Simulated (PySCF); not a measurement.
**Run report: Be, density-of-states run (part 2 of 2)**

The same run, continued: Be (Im-3m, 1 atom in the cell); Kohn-Sham DFT of a periodic cell in Gaussian orbitals, B97-D with D3(BJ), gth-tzvp/gth-pbe, no spin polarisation (PySCF 2.14.0); 4×4×4 k-mesh, Gaussian smearing of 0.05 eV. The structure derives from a Materials Project entry.

Geometry of the input (Å; fractional positions):
```
-1.2531  1.2531  1.2531
1.2531  -1.2531  1.2531
1.2531  1.2531  -1.2531
Be 0.0000  0.0000  0.0000
```

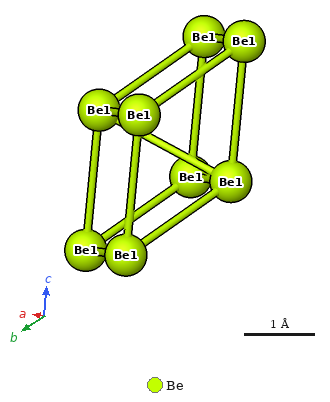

Fig. 1: The structure as given in the input (ball-and-stick view of the cell of the calculation, seen at an oblique angle; atoms are numbered from 1 in the order of the input).

Output, continued:
```
kpt 32: 4 small eigenvectors of overlap matrix removed
kpt 33: 3 small eigenvectors of overlap matrix removed
kpt 34: 3 small eigenvectors of overlap matrix removed
kpt 35: 3 small eigenvectors of overlap matrix removed
kpt 36: 3 small eigenvectors of overlap matrix removed
kpt 37: 3 small eigenvectors of overlap matrix removed
kpt 38: 3 small eigenvectors of overlap matrix removed
kpt 39: 3 small eigenvectors of overlap matrix removed
kpt 40: 3 small eigenvectors of overlap matrix removed
kpt 41: 3 small eigenvectors of overlap matrix removed
kpt 42: 3 small eigenvectors of overlap matrix removed
kpt 43: 2 small eigenvectors of overlap matrix removed
kpt 44: 3 small eigenvectors of overlap matrix removed
kpt 45: 3 small eigenvectors of overlap matrix removed
kpt 46: 2 small eigenvectors of overlap matrix removed
kpt 47: 2 small eigenvectors of overlap matrix removed
kpt 48: 3 small eigenvectors of overlap matrix removed
kpt 49: 3 small eigenvectors of overlap matrix removed
kpt 50: 3 small eigenvectors of overlap matrix removed
kpt 51: 3 small eigenvectors of overlap matrix removed
kpt 52: 3 small eigenvectors of overlap matrix removed
kpt 53: 3 small eigenvectors of overlap matrix removed
kpt 54: 3 small eigenvectors of overlap matrix removed
kpt 55: 4 small eigenvectors of overlap matrix removed
kpt 56: 3 small eigenvectors of overlap matrix removed
kpt 57: 3 small eigenvectors of overlap matrix removed
kpt 58: 2 small eigenvectors of overlap matrix removed
kpt 59: 2 small eigenvectors of overlap matrix removed
kpt 60: 3 small eigenvectors of overlap matrix removed
kpt 61: 4 small eigenvectors of overlap matrix removed
kpt 62: 2 small eigenvectors of overlap matrix removed
kpt 63: 4 small eigenvectors of overlap matrix removed

WARN: Singularity detected in the overlap matrix. SCF may be inaccurate and difficult to converge.

    sigma = 0.00183747  Optimized mu = 0.329702951421  entropy = 0.141047329061
nelec by numeric integration = 4.0005306564254655
    Total E(T) = -14.6748745218113  Free energy = -14.6751336920471  E0 = -14.6750041069292
cycle= 1 E= -14.6748745218113  delta_E= 0.414  |g|= 0.438  |ddm|= 58.5
    sigma = 0.00183747  Optimized mu = 0.330294044394  entropy = 0.141045319425
nelec by numeric integration = 4.000508785941981
    Total E(T) = -14.6755275880253  Free energy = -14.6757867545684  E0 = -14.6756571712968
cycle= 2 E= -14.6755275880253  delta_E= -0.000653  |g|= 0.208  |ddm|=  196
    sigma = 0.00183747  Optimized mu = 0.330422651627  entropy = 0.141016064272
nelec by numeric integration = 4.0005159050383545
    Total E(T) = -14.6757282314365  Free energy = -14.6759873442241  E0 = -14.6758577878303
cycle= 3 E= -14.6757282314365  delta_E= -0.000201  |g|= 0.00972  |ddm|=  113
    sigma = 0.00183747  Optimized mu = 0.330497610274  entropy = 0.140200603201
nelec by numeric integration = 4.000515840472326
    Total E(T) = -14.6757176128144  Free energy = -14.6759752272167  E0 = -14.6758464200155
cycle= 4 E= -14.6757176128144  delta_E= 1.06e-05  |g|= 0.032  |ddm|= 2.56
    sigma = 0.00183747  Optimized mu = 0.330500647879  entropy = 0.141046500528
nelec by numeric integration = 4.00051592070573
    Total E(T) = -14.675728700619  Free energy = -14.6759878693323  E0 = -14.6758582849756
cycle= 5 E= -14.675728700619  delta_E= -1.11e-05  |g|= 0.00122  |ddm|= 1.72
    sigma = 0.00183747  Optimized mu = 0.330509625304  entropy = 0.14104739309
nelec by numeric integration = 4.000515926362736
    Total E(T) = -14.6757287120488  Free energy = -14.6759878824022  E0 = -14.6758582972255
cycle= 6 E= -14.6757287120488  delta_E= -1.14e-08  |g|= 4.53e-05  |ddm|= 0.0927
    sigma = 0.00183747  Optimized mu = 0.330509740155  entropy = 0.141047382891
nelec by numeric integration = 4.000515924887442
    Total E(T) = -14.6757287117677  Free energy = -14.6759878821023  E0 = -14.675858296935
Extra cycle  E= -14.6757287117677  delta_E= 2.81e-10  |g|= 0.00016  |ddm|= 0.0204
converged SCF energy = -14.6757287117677
levels (eV)
k -0.3750 -0.3750 -0.3750   -92.016 8.994 8.994 15.118 27.441 33.315 33.315
k -0.3750 -0.3750 -0.1250   -92.023 6.102 10.251 17.777 20.587 40.123 41.569
k -0.3750 -0.3750  0.1250   -92.016 8.994 8.994 15.118 27.441 33.315 33.315
k -0.3750 -0.3750  0.3750   -92.012 7.776 15.552 15.552 20.942 26.059 30.636
k -0.3750 -0.1250 -0.3750   -92.023 6.102 10.251 17.777 20.587 40.123 41.569
k -0.3750 -0.1250 -0.1250   -92.023 6.102 10.251 17.777 20.587 40.123 41.569
k -0.3750 -0.1250  0.1250   -92.025 2.927 14.020 20.924 26.459 32.766 34.937
k -0.3750 -0.1250  0.3750   -92.025 2.927 14.020 20.924 26.459 32.766 34.937
k -0.3750  0.1250 -0.3750   -92.016 8.994 8.994 15.118 27.441 33.315 33.315
k -0.3750  0.1250 -0.1250   -92.025 2.927 14.020 20.924 26.459 32.766 34.937
k -0.3750  0.1250  0.1250   -92.032 0.712 20.520 20.520 22.594 38.873 38.874
k -0.3750  0.1250  0.3750   -92.025 2.927 14.020 20.924 26.459 32.766 34.937
k -0.3750  0.3750 -0.3750   -92.012 7.776 15.552 15.552 20.942 26.059 30.636
k -0.3750  0.3750 -0.1250   -92.025 2.927 14.020 20.924 26.459 32.766 34.937
k -0.3750  0.3750  0.1250   -92.025 2.927 14.020 20.924 26.459 32.766 34.937
k -0.3750  0.3750  0.3750   -92.012 7.776 15.552 15.552 20.942 26.059 30.636
k -0.1250 -0.3750 -0.3750   -92.023 6.102 10.251 17.777 20.587 40.123 41.569
k -0.1250 -0.3750 -0.1250   -92.023 6.102 10.251 17.777 20.587 40.123 41.569
k -0.1250 -0.3750  0.1250   -92.025 2.927 14.020 20.924 26.459 32.766 34.937
k -0.1250 -0.3750  0.3750   -92.025 2.927 14.020 20.924 26.459 32.766 34.937
k -0.1250 -0.1250 -0.3750   -92.023 6.102 10.251 17.777 20.587 40.123 41.569
k -0.1250 -0.1250 -0.1250   -92.032 0.712 20.520 20.520 22.594 38.874 38.874
k -0.1250 -0.1250  0.1250   -92.043 -1.539 26.140 26.140 28.891 33.315 40.564
k -0.1250 -0.1250  0.3750   -92.032 0.712 20.520 20.520 22.594 38.873 38.874
k -0.1250  0.1250 -0.3750   -92.025 2.927 14.020 20.924 26.459 32.766 34.937
k -0.1250  0.1250 -0.1250   -92.043 -1.539 26.140 26.140 28.891 33.315 40.564
k -0.1250  0.1250  0.1250   -92.043 -1.539 26.140 26.140 28.891 33.315 40.564
k -0.1250  0.1250  0.3750   -92.025 2.927 14.020 20.924 26.459 32.766 34.937
k -0.1250  0.3750 -0.3750   -92.025 2.927 14.020 20.924 26.459 32.766 34.937
k -0.1250  0.3750 -0.1250   -92.032 0.712 20.520 20.520 22.594 38.873 38.874
k -0.1250  0.3750  0.1250   -92.025 2.927 14.020 20.924 26.459 32.766 34.937
k -0.1250  0.3750  0.3750   -92.016 8.994 8.994 15.118 27.441 33.315 33.315
k  0.1250 -0.3750 -0.3750   -92.016 8.994 8.994 15.118 27.441 33.315 33.315
k  0.1250 -0.3750 -0.1250   -92.025 2.927 14.020 20.924 26.459 32.766 34.937
k  0.1250 -0.3750  0.1250   -92.032 0.712 20.520 20.520 22.594 38.873 38.874
k  0.1250 -0.3750  0.3750   -92.025 2.927 14.020 20.924 26.459 32.766 34.937
k  0.1250 -0.1250 -0.3750   -92.025 2.927 14.020 20.924 26.459 32.766 34.937
k  0.1250 -0.1250 -0.1250   -92.043 -1.539 26.140 26.140 28.891 33.315 40.564
k  0.1250 -0.1250  0.1250   -92.043 -1.539 26.140 26.140 28.891 33.315 40.564
k  0.1250 -0.1250  0.3750   -92.025 2.927 14.020 20.924 26.459 32.766 34.937
Mulliken charges [0.]

WARN: Occupied band above Fermi level:
k=0, mo_e=[-3.381514e+00  3.305102e-01  3.305102e-01  5.555740e-01  1.008432e+00
  1.224293e+00  1.224293e+00  1.466145e+00  1.979341e+00  1.979341e+00
  2.954663e+00  2.954663e+00  2.975061e+00  9.877405e+00  1.000000e+30
  1.000000e+30  1.000000e+30  1.000000e+30], mo_occ=[2.       0.999729 0.999713 0.       0.       0.       0.       0.
 0.       0.       0.       0.       0.       0.       0.       0.
 0.       0.      ]

WARN: Occupied band above Fermi level:
k=63, mo_e=[-3.381514e+00  3.305102e-01  3.305102e-01  5.555740e-01  1.008432e+00
  1.224293e+00  1.224293e+00  1.466145e+00  1.979341e+00  1.979341e+00
  2.954663e+00  2.954663e+00  2.975061e+00  9.877405e+00  1.000000e+30
  1.000000e+30  1.000000e+30  1.000000e+30], mo_occ=[2.       0.999729 0.999713 0.       0.       0.       0.       0.
 0.       0.       0.       0.       0.       0.       0.       0.
 0.       0.      ]

   -6.00    0.0000
   -5.50    0.0000
   -5.00    0.0000
   -4.50    0.0000
   -4.00    0.0000
   -3.50    0.0000
   -3.00    0.0000
   -2.50    0.0000
   -2.00    0.0044
   -1.50    0.4821
   -1.00    0.0008
   -0.50    0.0000
   -0.00    0.0000
    0.50    0.2446
    1.00    0.1054
    1.50    0.0000
    2.00    0.0000
    2.50    0.0348
    3.00    1.7708
    3.50    0.0013
    4.00    0.0000
    4.50    0.0000
    5.00    0.0000
    5.50    0.0003
    6.00    0.7914
    6.50    0.0295
    7.00    0.0000
    7.50    0.0913
    8.00    0.1642
    8.50    0.0059
    9.00    1.3286
    9.50    0.0045
   10.00    0.2455
   10.50    0.2519
   11.00    0.0000
   11.50    0.0000
   12.00    0.0000
   12.50    0.0000
   13.00    0.0000
   13.50    0.0049
   14.00    1.9777
   14.50    0.0120
   15.00    0.4892
   15.50    0.9646
   16.00    0.0116
   16.50    0.0000
   17.00    0.0000
   17.50    0.1809
   18.00    0.3308
   18.50    0.0000
   19.00    0.0000
```

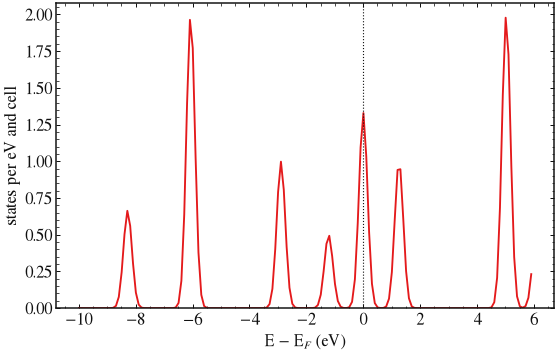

Fig. 2: Density of states from the levels on the mesh of the run, whose fine structure reflects that mesh, with energies from the Fermi level of the run. At the top of the window the curve may fall because the computed bands end.

Summary:

- outcome: converged
- space group (tolerance 0.01 Å): Im-3m (229)
- electrons treated: 4
- free energy: −400.0808 eV
- total energy: −400.0737 eV
- dispersion energy: −0.7268 eV
- Fermi energy: 8.994 eV
- gap on the k-point mesh: none (metallic)
- hardware: 2 threads of Arm Neoverse V2, 24 GiB of memory available, shared host
- wall time: 4.1 min (CPU time 7.8 min)
- peak memory: 1.3 GiB

Notes:

Notes on the run: Even tempered Gaussians are generated as DF auxbasis for  Be; Occupied band above Fermi level:; Singularity detected in the overlap matrix. SCF may be inaccurate and difficult to converge. Points of doubt noted for this run: coarse mesh. The k-point mesh is coarse for a cell of this size, so the results may not be converged.
